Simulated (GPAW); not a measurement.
Consider Se.

```yaml
crystal:
  lattice:
    - [4.35517, 0.00000, 0.00000]
    - [-2.17759, 3.77169, 0.00000]
    - [0.00000, 0.00000, 4.94945]
  atoms:
    - { symbol: Se, position: [0.78300, 0.78300, 0.50000] }
    - { symbol: Se, position: [0.21700, 0.00000, 0.16667] }
    - { symbol: Se, position: [0.00000, 0.21700, 0.83333] }
```

Space group P3₂21; not relaxed (largest force 0.8 eV/Å); computed pressure about 3 GPa in this cell.

These are results of Kohn-Sham DFT of a periodic cell, r2SCAN with D3(BJ), GPAW PAW data sets (gpaw-data 1.2.1) (GPAW 26.7.0), not measurements.

What can the converged valence pseudo-density and electron localisation function tell about the bonding?

Se–Se (2.32 Å): ρ is about 0.72 e/Å³ halfway; the ELF peaks at about 0.70 between the atoms.

Metal or insulator at this level of theory?

It is gapped, with a Kohn–Sham gap of 1.4 eV on the k-point mesh (the band edges may lie off the mesh, which would make the gap smaller).

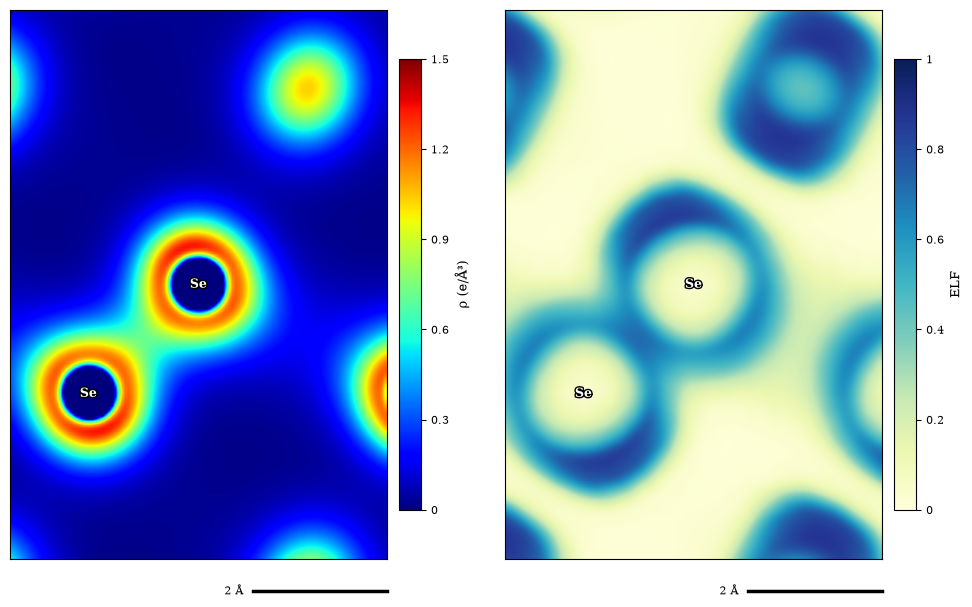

Computed valence pseudo-density and electron localisation function on the (110) plane of the conventional cell, in this order. Atoms just off the plane (Se, 0.8 Å away) can leave unmarked features too.

The density is the valence pseudo-density of a PAW calculation; it isn't the true density close to the nuclei.

The r2SCAN+D3(BJ) single point behind this (3 atoms in its input) took 4.5 min of wall time on one thread of Arm Neoverse V1. The host was shared with other jobs.
